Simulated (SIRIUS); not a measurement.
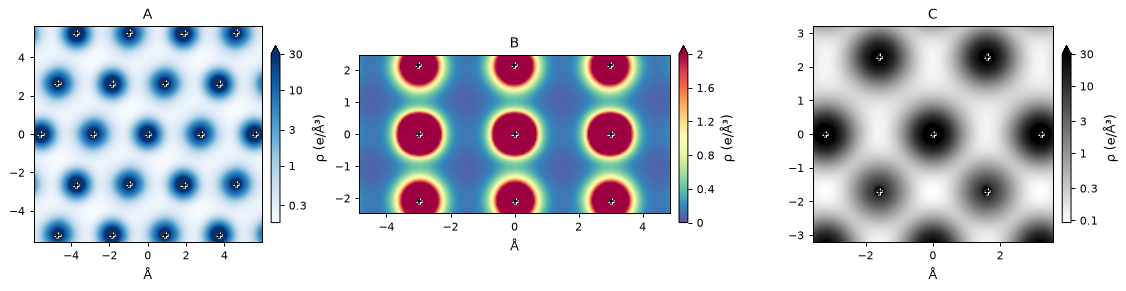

The total electron density of 3 systems, each on a plane through atoms (crosses mark nuclei in the plane).

Computed with Kohn-Sham DFT of a periodic cell, PBE, all-electron FP-LAPW (SIRIUS).

System 1: Ag2O, the (101) plane of the conventional cell. Space group P-3m1; a cell that goes back to a database of computed crystals (as listed there, or changed since), not necessarily the ambient phase.

```cif
data_structure
_symmetry_space_group_name_H-M 'P 1'
_symmetry_Int_Tables_number 1
_cell_length_a 3.2155
_cell_length_b 3.2155
_cell_length_c 4.9885
_cell_angle_alpha 90.000
_cell_angle_beta 90.000
_cell_angle_gamma 120.000
_cell_volume 44.67
loop_
_atom_site_label
_atom_site_type_symbol
_atom_site_fract_x
_atom_site_fract_y
_atom_site_fract_z
_atom_site_occupancy
Ag1 Ag 0.33333 0.66667 0.71262 1
Ag2 Ag 0.66667 0.33333 0.28738 1
O1 O 0.00000 0.00000 0.00000 1
```

System 2: HfRu, the (111) plane of the standardised cell. Space group Cm; not relaxed (largest force 0.4 eV/Å).

```
Hf Ru
1.0
    -3.23300    0.00000    0.00000
     0.00000    3.23300    3.23300
     0.00000    3.23300   -3.23300
Hf Ru
2 2
Direct
  0.00000 0.00000 0.98630
  0.00000 0.50000 0.48630
  0.50300 0.49960 0.00005
  0.50300 0.99960 0.50005
```

System 3: CoO, the (11̄0) plane of the conventional cell. Space group P1; a cell that goes back to a database of computed crystals (as listed there, or changed since), not necessarily the ambient phase; spin-polarised.

```xyz
2
Lattice="1.5055 -0.8692 -2.4399 -1.5055 -0.8692 -2.4399 0.0000 1.7384 -2.4399" Properties=species:S:1:pos:R:3 pbc="T T T"
Co    1.5004    0.8555   -4.8716
O    -0.0684   -0.0294   -3.6702
```

### Which map belongs to which system?

Panel A is system 2, HfRu: the plane holds Hf and Ru. Hf–Ru (2.75 Å): the density is about 0.34 e/Å³ at the midpoint. Panel B is system 3, CoO: the plane holds Co and O. Co–O (2.10 Å): ρ at the midpoint is about 0.44 e/Å³. Panel C is system 1, Ag2O: the plane holds Ag and O. Ag–O (2.35 Å): ρ is about 0.35 e/Å³ halfway.

Run times: 3 timed runs behind this (PBE single point; inputs of 2 to 3 atoms) took 5.4 to 20 min of wall time each, on 1 to 2 threads of Arm Neoverse V1 or Arm Neoverse V2. The hosts were shared, so the times are rough.
